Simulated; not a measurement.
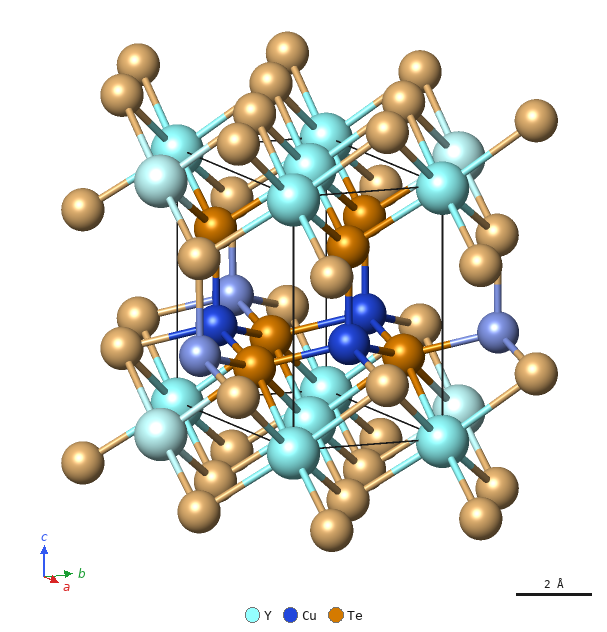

An orthographic ball-and-stick view of the structure, slightly off an axis. One conventional unit cell is outlined, and atoms on its boundary appear in each equivalent place. Periodic images bonded to atoms of the box are shown as well, in fainter colours.

The box has a = 7.849 Å, b = 4.348 Å, c = 6.895 Å, α = 90.00°, β = 90.00°, γ = 90.00°.

Treated as bonds: Cu–Te up to 3.33 Å, Te–Y up to 3.92 Å (cut-off distances).

### Which compound is drawn?

YCuTe2. The cell holds 2 Y, 2 Cu, 4 Te, counting shared atoms by their share.

### Give the space group.

Cm (No. 8), with Y on 2a, Cu on 2a, Te on 2a and Te on 2a.

### What surrounds each Cu atom?

Four Te in a distorted tetrahedral arrangement at about 2.6 Å.

### What is the topology of the bonding, in broad terms?

The bonds build a three-dimensional framework.

Starting structure: a structure listed in the Materials Project. The cell was then strained or its atoms displaced on purpose. It went into a calculation with the program.

Cost: the HSE06 single point behind this (4 atoms in its input) took 4.4 min on 4 threads of Arm Neoverse V1, with a peak memory of 3.2 GiB. Command: `dft run input.yaml --threads 4 --pin off --max-ram 4608MiB --backend cpu --events-out ev --progress --plain --runs-dir out`. The host was shared, so the time is rough. The program was a development build.
